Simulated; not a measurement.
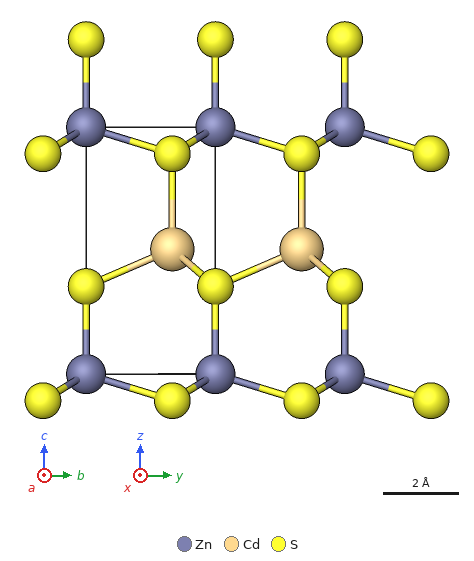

Energy scan for crystalline ZnCdS2 (P3m1), in which the ratio of the cell's length along z to its lengths across, counted as 1 for the reference, is changed at fixed volume (a c/a path), with the atoms kept at their fractional coordinates. x, y and z are the Cartesian axes of the input. The picture shows the reference cell. Style: ball-and-stick. Shown: the cell of the calculation, repeated 2 × 2 × 1 with one cell outlined, along the a axis.

The calculation used DFT PBEsol, scalar-relativistic, plane waves, PAW. Settings: plane-wave cutoff 420 eV; k-point mesh 9 × 9 × 6; occupations gaussian; smearing width 0.05 eV; no spin polarisation. Energies (free energies at the smearing named) are counted from the cell as listed in its source, which wasn't relaxed.

The input:
```yaml
crystal:
  lattice:
    - [4.0108016349, 0.0, 0.0]
    - [-2.0054008175, 3.4734561054, 0.0]
    - [0.0, 0.0, 6.630601]
  atoms:
    - { symbol: Zn, position: [0.0, 0.0, 0.999764] }
    - { symbol: Cd, position: [0.3333333333, 0.6666666667, 0.505625] }
    - { symbol: S, position: [0.3333333333, 0.6666666667, 0.892013] }
    - { symbol: S, position: [0.0, 0.0, 0.354598] }
basis:
  ecutwfc: 420
kpoints:
  mp_grid: { grid: [9, 9, 6] }
hamiltonian:
  xc: pbesol
scf:
  occupations: { method: gaussian, width: 0.05 }
output:
  forces: true
  stress: true
  eigenvalues: true
```

**What energies does the calculation give (the relative ratio: 0.85, 0.92, 1.00, 1.10, 1.20)?**

| axial ratio over its reference value | energy change (meV/atom) |
| --- | --- |
| 0.85 | 152.0 |
| 0.92 | 35.9 |
| 1.00 | 0.0 |
| 1.10 | 41.5 |
| 1.20 | 136.6 |

Of the computed points the lowest is at the relative ratio 1.00, 0.0 meV/atom. The unrelaxed reference is under a pressure of −3.3 GPa. The distortion keeps the space group P3m1. At the relative ratio 1.20 the cell of the drawing goes a 4.011 → 3.774 Å, b 4.011 → 3.774 Å, c 6.631 → 7.488 Å.

Run times: 5 of the runs behind this (PBEsol single point; inputs of 4 atoms) took 12 to 13 s of wall time each (median 12 s), on one thread (processor not recorded). The program was a development build.
